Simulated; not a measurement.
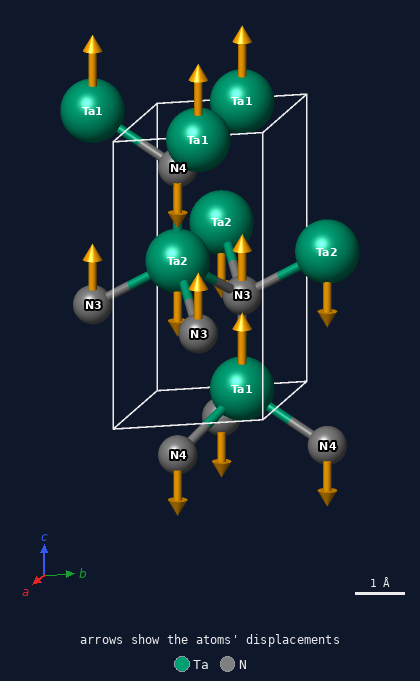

Phonons of solid TaN, at the zone centre. The optical levels lie at 85 (×2), 169, 352 (×2), 468 (×2), 558, 637 cm⁻¹. One mode is drawn. Displacements are drawn as orange arrows; their common scale and sign are arbitrary. The picture is a ball-and-stick view of the cell of the calculation, seen slightly off an axis.

The calculation used an electronic-structure code, DFT PBE, scalar-relativistic, plane waves, PAW. Set-up: plane-wave cutoff 420 eV; k-point mesh 18 × 18 × 8; occupations fermi dirac; smearing width 0.15 eV; no spin polarisation.

The frequencies depend somewhat on the k-mesh and the smearing.

**To which level does it belong?**

The level at 169 cm⁻¹. This is the B₁ mode, optical level 2 of 6, counted from below, silent by symmetry (neither infrared- nor Raman-active). All motion is along c; atoms of one kind move against one another, with no net shift of any sublattice; the kinetic energy is shared as Ta 94 %, N 6 %.

Time and hardware: a run of the PBE phonon calculation behind this needed 12 min of wall time on one thread of Intel Xeon Platinum 8375C (Ice Lake), with a peak memory of 2.2 GiB. The host was shared, so the time is rough. The program was a development build.
